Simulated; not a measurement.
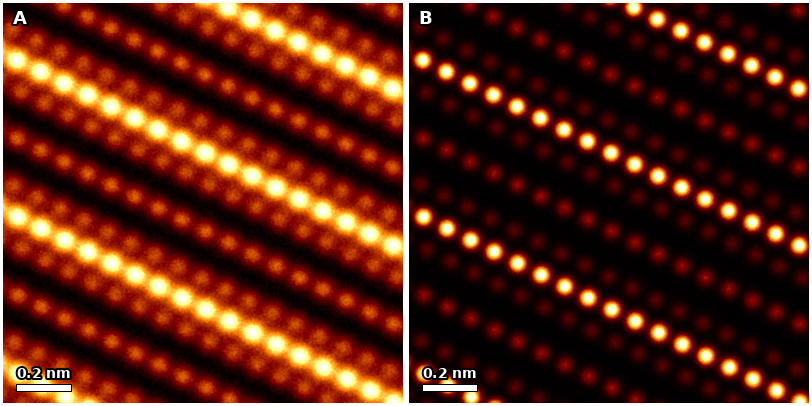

Two simulated images of the same area of NaCrO₂ (R-3m, No. 166) along [310], with a probe of 0.50 Å. One is incoherent Z contrast (Z^1.7 per atom), the other the projected potential of neutral atoms blurred by the probe (iDPC-like, thin sample). Brightness is counted from the darkest point of the image. Shot noise was added. Structure used: the geometry relaxed at fixed volume with DFT PBE+U, scalar-relativistic, plane waves, PAW.

Q: Which panel is which, and how can one tell?

B is the Z-contrast image and A the potential image. The columns of 1 O per repeat reach about 15 % of the brightest peak (1 Cr) in B but about 38 % in A, mainly since the potential grows much more slowly with atomic number.

The PBE+U fixed-volume relaxation behind this (4 atoms in its input) took 57 s of wall time on one thread of Arm Neoverse V1. The host was shared, so the time is rough. The program was a development build.
